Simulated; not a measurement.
## ZrPbO₃: band-structure calculation (part 2 of 2)

ZrPbO₃ (5 atoms in the cell); DFT PBEsol, spin-orbit coupling, plane waves, PAW; cutoff 420 eV, 6×6×6 k-mesh, Gaussian smearing of 0.05 eV. The structure derives from an entry of the Crystallography Open Database. It belongs to a series of runs on one base structure; here: spin-orbit coupling: bands, spin texture, Fermi surface.

Geometry of the input (Å; fractional positions):
```
4.1081  0.0000  0.0000
0.0000  2.9275  2.9849
0.0000  -2.9275  2.9849
Zr 0.5000  0.4925  0.4925
Pb 0.0000  0.0484  0.0484
O  0.5000  0.4383  0.9715
O  0.5000  0.9715  0.4383
O  0.0000  0.4424  0.4424
```

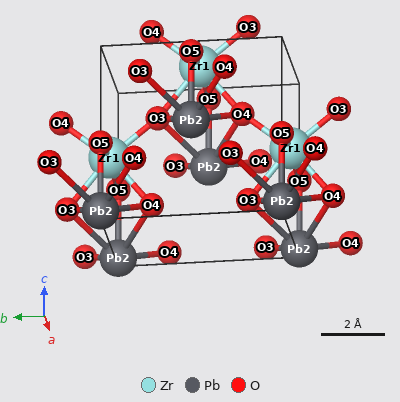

Fig. 1: The input geometry (ball-and-stick view of the cell 2 times as large as that of the calculation, set on its symmetry axes, seen at an oblique angle; bonded neighbours outside the cell are drawn too; atoms are numbered from 1 in the order of the input).

**Output, continued**
```
SCF iter   1: F=—  HF=-17610.461421 eV  |F-HF|=—  |Δ(HF+E_count)|=         —  Δρ=5.24e-2  dr2=3.26e0  dr2_m=0.00e0 (ungated)  ethr=3.10e-3  |M|=0.00e0 ∫|m|=0.00e0 μB  |m|>n=0.0e0 m-floor=0.0e0 τ_xc=0.0e0  β_m=0.30  ⟨swp⟩=6.6  Hψ=13763  notcnv=0
preconditioner: auto → Resta (q_TF=auto, 2.515 Å⁻¹)  ε∞=4.6  [insulator: Δε(μ)=2.188 eV  Ē_g=14.649 eV  σ=0.050 eV  W_gap=1.00  n_scr=18 (ndim 8)  ℏωp=27.7 eV  f_vac=0.000  D(μ)=0.00/eV (n_scr^D=0)  ε∞_Penn≈4.6]
spin=Noncollinear: Resta preconditioning applied to the charge; magnetization (m_x, m_y, m_z) channels mix plain (no charge-response kernel on spin).
SCF iter   2: F=—  HF=-17609.917497 eV  |F-HF|=—  |Δ(HF+E_count)|=   5.44e-1  Δρ=3.83e-2  dr2=1.68e0  dr2_m=0.00e0 (ungated)  ethr=3.10e-3  |M|=0.00e0 ∫|m|=0.00e0 μB  |m|>n=0.0e0 m-floor=0.0e0 τ_xc=0.0e0  β_m=0.65  ⟨swp⟩=2.0  Hψ=3681  notcnv=0  defer=116
SCF iter   3: F=—  HF=-17609.392574 eV  |F-HF|=—  |Δ(HF+E_count)|=   5.25e-1  Δρ=9.62e-3  dr2=9.63e-2  dr2_m=0.00e0 (ungated)  ethr=3.10e-3  |M|=0.00e0 ∫|m|=0.00e0 μB  |m|>n=0.0e0 m-floor=0.0e0 τ_xc=0.0e0  β_m=0.61  ⟨swp⟩=3.8  Hψ=7240  notcnv=0  defer=183
SCF iter   4: F=—  HF=-17609.377063 eV  |F-HF|=—  |Δ(HF+E_count)|=   1.55e-2  Δρ=4.54e-3  dr2=9.78e-3  dr2_m=0.00e0 (ungated)  ethr=2.19e-4  |M|=0.00e0 ∫|m|=0.00e0 μB  |m|>n=0.0e0 m-floor=0.0e0 τ_xc=0.0e0  β_m=0.73  ⟨swp⟩=2.9  Hψ=4640  notcnv=0  defer=199
SCF iter   5: F=—  HF=-17609.376806 eV  |F-HF|=—  |Δ(HF+E_count)|=   2.57e-4  Δρ=8.43e-4  dr2=7.78e-4  dr2_m=0.00e0 (ungated)  ethr=2.22e-5  |M|=0.00e0 ∫|m|=0.00e0 μB  |m|>n=0.0e0 m-floor=0.0e0 τ_xc=0.0e0  β_m=0.86  ⟨swp⟩=2.2  Hψ=4165  notcnv=0  defer=199
SCF iter   6: F=—  HF=-17609.377028 eV  |F-HF|=—  |Δ(HF+E_count)|=   2.22e-4  Δρ=3.14e-4  dr2=7.37e-5  dr2_m=0.00e0 (ungated)  ethr=1.77e-6  |M|=0.00e0 ∫|m|=0.00e0 μB  |m|>n=0.0e0 m-floor=0.0e0 τ_xc=0.0e0  β_m=0.91  ⟨swp⟩=2.0  Hψ=3625  notcnv=0  defer=199
SCF iter   7: F=—  HF=-17609.377057 eV  |F-HF|=—  |Δ(HF+E_count)|=   2.86e-5  Δρ=3.45e-4  dr2=7.31e-5  dr2_m=0.00e0 (ungated)  ethr=1.68e-7  |M|=0.00e0 ∫|m|=0.00e0 μB  |m|>n=0.0e0 m-floor=0.0e0 τ_xc=0.0e0  β_m=0.91  ⟨swp⟩=2.0  Hψ=4402  notcnv=0  defer=199
SCF iter   8: F=—  HF=-17609.377043 eV  |F-HF|=—  |Δ(HF+E_count)|=   1.32e-5  Δρ=2.47e-5  dr2=4.66e-7  dr2_m=0.00e0 (ungated)  ethr=1.66e-7  |M|=0.00e0 ∫|m|=0.00e0 μB  |m|>n=0.0e0 m-floor=0.0e0 τ_xc=0.0e0  β_m=0.96  ⟨swp⟩=2.0  Hψ=3537  notcnv=0  defer=199
SCF iter   9: F=—  HF=-17609.377044 eV  |F-HF|=—  |Δ(HF+E_count)|=   7.21e-7  Δρ=5.85e-6  dr2=2.65e-8  dr2_m=0.00e0 (ungated)  ethr=1.06e-9  |M|=0.00e0 ∫|m|=0.00e0 μB  |m|>n=0.0e0 m-floor=0.0e0 τ_xc=0.0e0  β_m=0.97  ⟨swp⟩=2.0  Hψ=4458  notcnv=0  defer=199
SCF iter  10: F=—  HF=-17609.377044 eV  |F-HF|=—  |Δ(HF+E_count)|=   4.05e-9  Δρ=1.41e-6  dr2=1.93e-9  dr2_m=0.00e0 (ungated)  ethr=6.03e-11  |M|=0.00e0 ∫|m|=0.00e0 μB  |m|>n=0.0e0 m-floor=0.0e0 τ_xc=0.0e0  β_m=0.98  ⟨swp⟩=2.0  Hψ=4461  notcnv=0  defer=199
SCF iter  11: F=—  HF=-17609.377044 eV  |F-HF|=—  |Δ(HF+E_count)|=  4.51e-10  Δρ=7.26e-7  dr2=4.15e-10  dr2_m=0.00e0 (ungated)  ethr=4.38e-12  |M|=0.00e0 ∫|m|=0.00e0 μB  |m|>n=0.0e0 m-floor=0.0e0 τ_xc=0.0e0  β_m=0.97  ⟨swp⟩=2.0  Hψ=4754  notcnv=0  defer=199
SCF iter  12: F=—  HF=-17609.377044 eV  |F-HF|=—  |Δ(HF+E_count)|=  2.91e-11  Δρ=1.21e-7  dr2=1.33e-11  dr2_m=0.00e0 (ungated)  ethr=1.00e-12  |M|=0.00e0 ∫|m|=0.00e0 μB  |m|>n=0.0e0 m-floor=0.0e0 τ_xc=0.0e0  β_m=0.99  ⟨swp⟩=2.2  Hψ=4230  notcnv=0  defer=199
SCF iter  13: F=-17609.377044 eV  HF=-17609.377044 eV  |F-HF|=3.64e-12  |Δ(HF+E_count)|=  7.28e-12  Δρ=2.03e-8  dr2=4.13e-13  dr2_m=0.00e0 (ungated)  ethr=1.00e-12  |M|=0.00e0 ∫|m|=0.00e0 μB  |m|>n=0.0e0 m-floor=0.0e0 τ_xc=0.0e0  ⟨swp⟩=13.8  Hψ=16315  notcnv=0
SCF 1 converged in 13 iterations: F = -17609.377044 eV  dr2 = 4.13e-13
  greatest PAW one-centre occupation: 0.996 electrons in one spin orbital (limit 2), on the Zr atom at site 0 (counted from 0), in its partial waves of l = 0
NSCF: frozen V_eff on 114 k-points
NSCF: frozen V_eff on 105 k-points
SCF converged after 13 iterations
Magnetization: |M| = 0.0000 μB,  M = (+0.0000, +0.0000, +0.0000) μB
Absolute magnetization: 0.0000 μB (∫|m|)
  site 0: m = (+0.0000, +0.0000, +0.0000) μB, |m| = 0.0000 μB  (R = 0.83 Å)
  site 1: m = (+0.0000, +0.0000, +0.0000) μB, |m| = 0.0000 μB  (R = 0.97 Å)
  site 2: m = (+0.0000, +0.0000, +0.0000) μB, |m| = 0.0000 μB  (R = 0.83 Å)
  site 3: m = (+0.0000, +0.0000, +0.0000) μB, |m| = 0.0000 μB  (R = 0.83 Å)
  site 4: m = (+0.0000, +0.0000, +0.0000) μB, |m| = 0.0000 μB  (R = 0.86 Å)
Free energy (F): -17609.377044 eV
Harris-Foulkes:  -17609.377044 eV  (|F-HF|=3.64e-12)
Internal energy: -17609.377044 eV  (E = F + TS)
E sigma→0 (E₀):  -17609.377044 eV
Fermi energy:    10.779642 eV
--- Per-component energies (eV) ---
  E_band       = -129.891485
  E_kinetic    = 1147.714679
  E_local      = -2606.445386  (includes V_loc(G=0)·N_el)
  E_nonlocal   = 575.106381
  E_hartree    = 939.126263
  E_xc         = -600.793141
  E_vxc        = -606.987407  (∫ρ·V_xc dr)
  E_paw        = -13647.839454  (= ΣΔE_a)
  E_vpaw       = -517.539680  (= ΣTr[D̂ρ^β])
  E_aug_tail   = 0.007392  (compensation charges beyond the density's cutoff)
  E_ewald      = -3416.600699
  E_core_change = 0.346921  (= ΣΔE_core)
  E_smearing   = -0.000000  (= −TS)
  E_closure    = 0.000000  (closes the sum)
  Σ components = -17609.377044   (vs F -17609.377044, Δ=0.00e0)
--- Forces (eV/Å), atoms counted from 1 ---
  atom   1  Zr     0.00000000     0.00000000    -0.00450346
  atom   2  Pb     0.00000000     0.00000000     0.08098575
  atom   3  O      0.00000000    -0.01541324    -0.00695905
  atom   4  O      0.00000000     0.01541324    -0.00695905
  atom   5  O      0.00000000     0.00000000    -0.06256298
  max |Σ_I F_I| component: 1.21e-6 eV/Å
--- Stress (GPa, compression-positive) ---
        0.860597       0.000000       0.000000
        0.000000       0.903341       0.000000
        0.000000       0.000000       0.761190
  P = ⅓ Tr σ = 0.8417 GPa (8.417 kbar)
--- Band table (eV; the first three rows and the last of 52) ---
  k-point 0: bands = ["-37.6255", "-37.6255", "-17.0424", "-17.0424", "-15.3402", "-15.3402", "-15.3125", "-15.3125", "-7.7883", "-7.7883", "-7.4255", "-7.4255", "-7.2682", "-7.2682", "-6.7729", "-6.7729", "-6.5912", "-6.5912", "-4.6367", "-4.6367", "-4.5964", "-4.5964", "-4.4927", "-4.4927", "3.5931", "3.5931", "6.3878", "6.3878", "6.7251", "6.7251", "6.8701", "6.8701", "8.0039", "8.0039", "8.2204", "8.2204", "8.2377", "8.2377", "8.2450", "8.2450", "8.3673", "8.3673", "8.8812", "8.8812", "13.0238", "13.0238", "13.5039", "13.5039", "13.7547", "13.7547", "14.3084", "14.3084", "16.1597", "16.1597"]
  k-point 1: bands = ["-37.6247", "-37.6247", "-17.0623", "-17.0533", "-15.3796", "-15.3704", "-15.3266", "-15.3215", "-7.7600", "-7.7463", "-7.3623", "-7.3550", "-7.2451", "-7.2326", "-6.7458", "-6.7390", "-6.5062", "-6.4825", "-4.6391", "-4.6359", "-4.5942", "-4.5938", "-4.4943", "-4.4922", "3.3264", "3.3311", "6.3772", "6.4019", "6.6852", "6.6906", "6.8784", "6.8816", "7.7902", "7.8005", "8.0513", "8.0531", "8.1475", "8.1498", "8.3026", "8.3052", "8.3860", "8.4057", "8.7128", "8.7573", "13.1839", "13.1961", "13.5726", "13.6946", "13.8980", "13.9120", "14.0036", "14.1257", "15.6531", "15.9568"]
  k-point 2: bands = ["-37.6231", "-37.6231", "-17.0947", "-17.0857", "-15.4672", "-15.4546", "-15.3242", "-15.3227", "-7.7202", "-7.7037", "-7.2825", "-7.2787", "-7.1911", "-7.1481", "-6.7279", "-6.7081", "-6.1763", "-6.1619", "-4.6430", "-4.6366", "-4.5894", "-4.5850", "-4.4972", "-4.4878", "2.8951", "2.8985", "6.0753", "6.0930", "6.3653", "6.4017", "6.6642", "6.7052", "7.6096", "7.6304", "7.8774", "7.8922", "7.9228", "7.9235", "8.3336", "8.3342", "8.7104", "8.7258", "8.8247", "8.9033", "12.6598", "12.6890", "13.3213", "13.3280", "14.4174", "14.4694", "14.6074", "14.6087", "15.5407", "15.6770"]
  k-point 51: bands = ["-37.6149", "-37.6149", "-17.2296", "-17.2296", "-15.6397", "-15.6397", "-15.5706", "-15.5706", "-7.3711", "-7.3711", "-7.2765", "-7.2765", "-6.3902", "-6.3902", "-5.9269", "-5.9269", "-5.7517", "-5.7517", "-4.5196", "-4.5196", "-4.3916", "-4.3916", "-4.3555", "-4.3555", "2.7567", "2.7567", "4.6264", "4.6264", "5.1171", "5.1171", "5.3718", "5.3718", "5.6587", "5.6587", "5.7489", "5.7489", "6.1625", "6.1625", "8.9879", "8.9879", "9.1289", "9.1289", "9.3362", "9.3362", "14.3253", "14.3253", "15.7889", "15.7889", "15.8638", "15.8638", "16.1618", "16.1618", "16.2635", "16.2635"]
--- Löwdin populations: 5 sites ---
  site symbol       q [e]
     0     Zr     10.6687
     1     Pb     13.0746
     2      O      6.6938
     3      O      6.6938
     4      O      6.6826
  spilling = 0.004236 (of n_electrons = 44.000000)
--- Fermi surface from the table of eigenstates not read: on its mesh, or on one of the eight of every second point, the electrons fill whole bands (an insulator's do; a metal wants a denser output.eigenstates.nscf_kmesh) ---
```

**File populations.tsv**
```
# site	symbol	l	j	q
# orbitals = lowdin
# n_electrons = 44.000000
# spilling = 0.004236
0	Zr	0_4S	0.5	1.947422
0	Zr	0_5S	0.5	0.430951
0	Zr	1_4P	0.5	1.993057
0	Zr	1_4P	1.5	3.985365
0	Zr	2_4D	1.5	0.929404
0	Zr	2_4D	2.5	1.382482
1	Pb	0_6S	0.5	1.873126
1	Pb	1_6P	0.5	0.462735
1	Pb	1_6P	1.5	0.745749
1	Pb	2_5D	1.5	3.997658
1	Pb	2_5D	2.5	5.995361
2	O	0_2S	0.5	1.757464
2	O	1_2P	0.5	1.652044
2	O	1_2P	1.5	3.284339
3	O	0_2S	0.5	1.757464
3	O	1_2P	0.5	1.652044
3	O	1_2P	1.5	3.284339
4	O	0_2S	0.5	1.742802
4	O	1_2P	0.5	1.655391
4	O	1_2P	1.5	3.284407
```

**Key numbers**

```csv
quantity,value
outcome,converged
space group (tolerance 0.01 Å),Amm2 (38)
electrons treated,44
free energy,−17609.3770 eV
Fermi energy,10.780 eV
gap on the k-point mesh,2.34 eV
gap on the band path,2.34 eV
net moment of the cell,0.00 μB
integrated absolute moment,0.00 μB
pressure,0.84 GPa
largest force (length of the vector),0.081 eV/Å
hardware,"8 threads of AMD EPYC (Zen 5), 64 GiB of memory available, shared host"
wall time,12 s (CPU time 90 s)
peak memory,1.3 GiB
```
